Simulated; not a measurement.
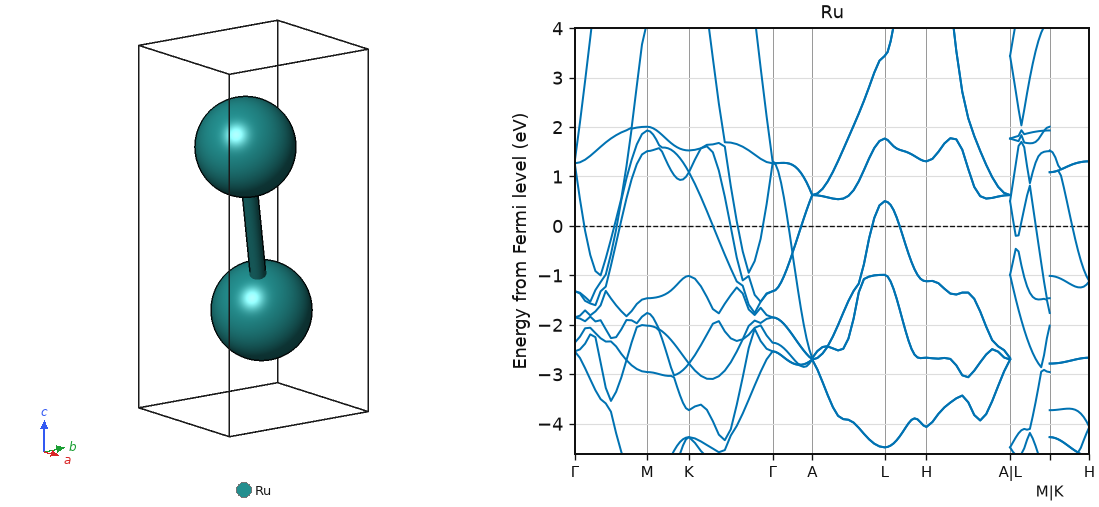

Band structure, beside the structure. Energies are counted from the Fermi level.

This input was run:

```yaml
crystal:
  lattice:
    - [2.7058, 0.0, 0.0]
    - [-1.3529, 2.3432915376, 0.0]
    - [0.0, 0.0, 4.2819]
  atoms:
    - { symbol: Ru, position: [0.6666666667, 0.3333333333, 0.75] }
    - { symbol: Ru, position: [0.3333333333, 0.6666666667, 0.25] }
hamiltonian:
  xc: pbesol
  pseudopotentials: { kind: paw }
kpoints:
  mp_grid: { grid: [11, 11, 6] }
  band_path:
    path:
      - [[0.0, 0.0, 0.0], [0.5, 0.0, 0.0], [0.3333333333, 0.3333333333, 0.0], [0.0, 0.0, 0.0], [0.0, 0.0, 0.5], [0.5, 0.0, 0.5], [0.3333333333, 0.3333333333, 0.5], [0.0, 0.0, 0.5]]
      - [[0.5, 0.0, 0.5], [0.5, 0.0, 0.0]]
      - [[0.3333333333, 0.3333333333, 0.0], [0.3333333333, 0.3333333333, 0.5]]
    npoints: 14
scf:
  occupations: { method: fermi_dirac, width: 0.05 }
  n_extra_bands: 6
output:
  forces: true
  stress: true
  eigenvalues: true
  fatbands: true
```

System: hcp Ru, space group P6_3/mmc (No. 194), 2 atoms in the cell.

Level of theory: PBEsol, built-in PAW, no spin polarisation, no spin-orbit coupling, 11×11×6 k mesh, 420 eV cutoff, Fermi-Dirac smearing of 0.05 eV.

> Does this material conduct, going by its bands?

A metal: bands cross the Fermi level along this path.

> Which levels at K lie nearest to the Fermi level?

At K the nearest levels lie 1.01 eV below and 1.09 eV above the Fermi level.

The PAW data sets were made with another functional. The cell is at −6 GPa in this functional. Bands are joined in order of energy, so crossings between the computed points show as kinks or gaps.

Timing: the PBEsol band structure behind this (2 atoms in its input) needed 2.3 s on 2 threads of Arm Neoverse V2, with a peak memory of 0.29 GiB. The command was `dft run input.yaml --threads 2 --pin off --max-ram 5632MiB --backend cpu --events-out ev --progress --plain --runs-dir out`. The host was shared with other jobs. The program was a development build.
